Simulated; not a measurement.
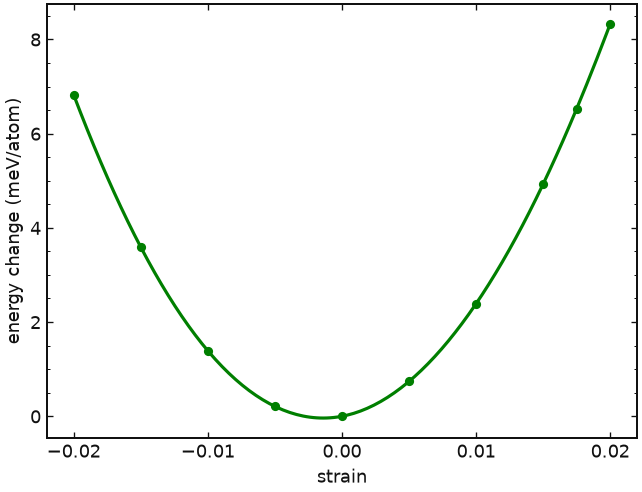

The figure shows the energy change against strain.

Calculation: homogeneous strain of a crystal along one Voigt pattern with engineering shear, fractional coordinates fixed, by plane-wave density functional theory with PAW datasets, free energies less that of the undisturbed cell, pressure positive in compression; scalar-relativistic. Level: r2SCAN, no spin polarisation.

> For which of these solids was it computed?
A. ZnS, R3m (No. 160), 19.6 Å³/atom, strain pattern [1, 1, 0, 0, 0, 0]
B. TaRu, P4/mmm (No. 123), 15.7 Å³/atom, strain pattern [0, 0, 0, 1, 0, 0]
C. Rh, Fm-3m (No. 225), 13.8 Å³/atom, strain pattern [0, 1, 0, 0, 0, 0]

C, Rh: energy change from 0.00 meV/atom to 8.33 meV/atom. The others give: TaRu, energy change from 0.00 meV/atom to 12.62 meV/atom; ZnS, energy change from 0.00 meV/atom to 46.01 meV/atom.

For Rh, limits of the calculation: reference crystal is not relaxed.

Run times: 22 of the runs behind this (r2SCAN single point) needed 8.2 s to 5 min of wall time each (median 30 s), on one thread of Arm Neoverse N1 or Arm Neoverse V1. The hosts were shared, and the program was a development build.
